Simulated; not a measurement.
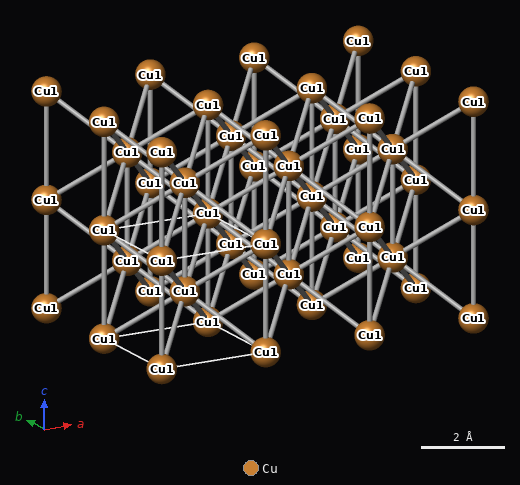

This is a symmetric starting cell of Cu. The picture is a ball-and-stick view of the conventional cell (2 times the calculation's cell), repeated 3 × 2 × 2 with one cell outlined, seen from a free direction. Lengths and directions refer to the drawn axes.

Computed with DFT PBE, scalar-relativistic, plane waves, PAW. Set-up: plane-wave cutoff 420 eV; k-point mesh 20 × 20 × 20; occupations gaussian; smearing width 0.1 eV; no spin polarisation.

Change: The cell is strained by −0.4 % along c and −3.4 % across it (volume −6.9 %), the atoms keeping their fractional coordinates. No relaxation follows. The starting cell wasn't computed here and needn't be at equilibrium, so pressure and forces aren't due to the change alone.

Input
```yaml
crystal:
  lattice:
    - [-1.3943010365, 1.3943010365, 1.371113796]
    - [1.3943010365, -1.3943010365, 1.371113796]
    - [1.3943010365, 1.3943010365, -1.371113796]
  atoms:
    - { symbol: Cu, position: [0.0, 0.0, 0.0] }
basis:
  ecutwfc: 420
kpoints:
  mp_grid: { grid: [20, 20, 20] }
hamiltonian:
  xc: pbe
scf:
  occupations: { method: gaussian, width: 0.1 }
output:
  forces: true
  stress: true
  eigenvalues: true
```

Command:
```bash
dft run input.yaml --threads 1 --pin off --max-ram 1331MiB --backend cpu --events-out ev --progress --plain --runs-dir out
```

Question: What does the calculation give for the changed structure?

Answer: Some distances before and after: Cu–Cu 2.461 → 2.402 Å, Cu–Cu 2.752 → 2.742 Å. The space group stays I4/mmm (No. 139). The pressure is 22.0 GPa (not all of it need come from the change, since the unchanged cell can be under pressure at this level too). The principal stresses (compression positive) are 21.7 GPa along c and 22.2 GPa across it. All forces vanish by symmetry.

Drawn alike, the variant:

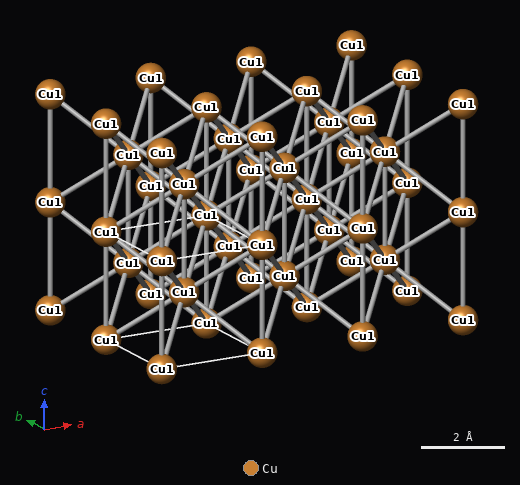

Run time: the PBE single point behind this took 3.5 s of wall time on one thread (processor not recorded). The program was a development build.
